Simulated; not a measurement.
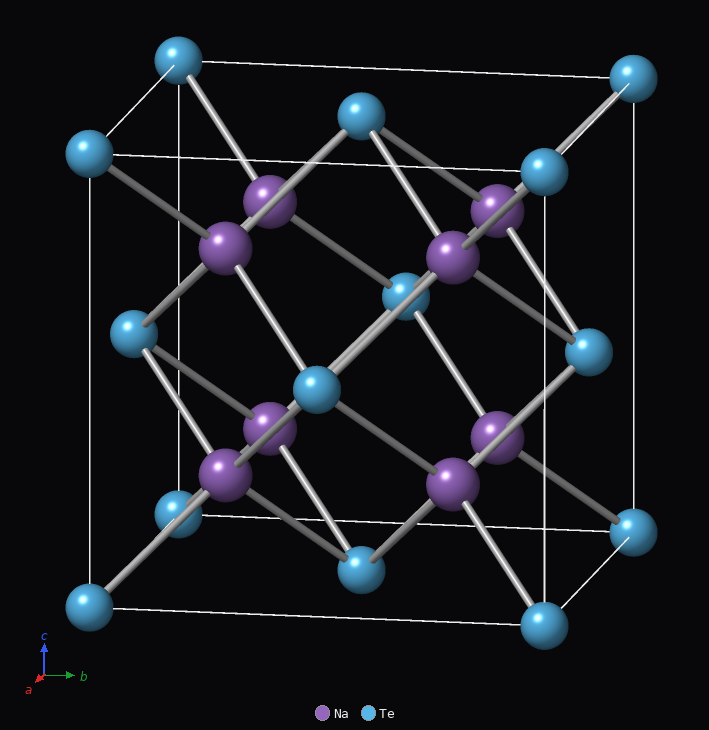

Structure drawing (ball-and-stick), viewed slightly off an axis. Lines trace the edges of the conventional unit cell.

- The formula is Na2Te.
- The space group is Fm-3m (No. 225); the lattice is face-centred cubic.
- Prototype: antifluorite.
- In the cell are 8 Na, 4 Te, which makes 4 formula units.
- The coordination shell of Na holds four Te in a tetrahedral arrangement. Te is surrounded by eight Na in a cubic arrangement.
- The bonds build a three-dimensional framework.

The cell started as a structure as deposited in the Crystallography Open Database. Earlier steps of the study may have refined or changed the cell and positions. The program was used for an electronic-structure calculation on it.

The run behind this (3 atoms in its input) needed 13 s (wall time) on one thread (processor not recorded). The program was a development build.
